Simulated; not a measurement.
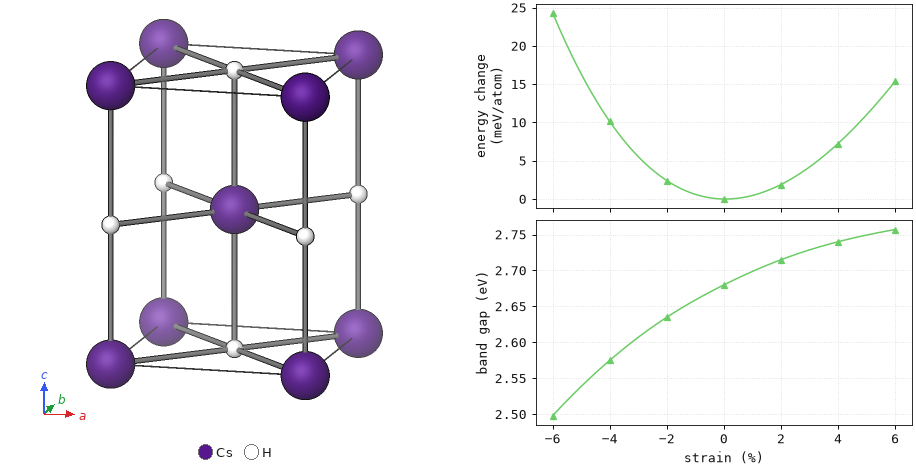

How it was computed, with an electronic-structure code: energy, stress and cell of a relaxed crystal along a series of strains, atoms and what the cell freedom names relaxed within the symmetry; plane waves with PAW datasets, Γ-centred k mesh; energies extrapolated to zero smearing. Level: r2SCAN, no spin polarisation.

wave cutoff 500 eV; k mesh 6×6×4; occupations Gaussian; smearing width 0.02 eV; strain kind biaxial in the ab plane; cell freedom length and tilt of c free.

Structure:
```xyz
4
Lattice="3.1880 3.1880 0.0000 -3.1880 3.1880 0.0000 0.0000 0.0000 6.3760" Properties=species:S:1:pos:R:3 pbc="T T T"
Cs    0.0000    0.0000    0.0000
Cs    0.0000    3.1880    3.1880
H     0.0000    3.1880    0.0000
H     0.0000    0.0000    3.1880
```

**Figure.** Energy change and band gap against strain for CsH, space group Fm-3m (No. 225). The cell is drawn beside the plot.

The energy rises on both sides of the starting structure, which is therefore the lowest of these points. The energy change is 24.32 meV/atom at strain −6 % and 15.37 meV/atom at 6 %; the lowest computed point is at strain 0 % (0.00 meV/atom), in a single well. The band gap stays open and runs from 2.498 eV at strain −6 % to 2.757 eV at 6 %.

Input of one of the runs behind the figure:
```
crystal:
  lattice:
    - [3.188, 3.188, 0.0]
    - [-3.188, 3.188, 0.0]
    - [0.0, 0.0, 6.376]
  atoms:
    - { symbol: Cs, position: [0.0, 0.0, 0.0] }
    - { symbol: Cs, position: [0.5, 0.5, 0.5] }
    - { symbol: H, position: [0.5, 0.5, 0.0] }
    - { symbol: H, position: [0.0, 0.0, 0.5] }
basis:
  ecutwfc: 500
kpoints:
  mp_grid: { grid: [6, 6, 4] }
hamiltonian:
  xc: r2scan
scf:
  occupations: { method: gaussian, width: 0.02 }
output:
  forces: true
  stress: true
  eigenvalues: true
```

Launched with:
```bash
dft run input.yaml --threads 1 --pin off --max-ram 2560MiB --backend cpu --events-out ev --progress --plain --runs-dir out
```

Wall time of the runs with 4 atoms in the input: r2SCAN single point, 11 s on one thread of Arm Neoverse V1; r2SCAN cell relaxation (6 runs), 27 to 41 s each on one thread of Intel Xeon Platinum 8488C (Sapphire Rapids). Each time covers all that its run computed. The hosts were shared, and the program was a development build.
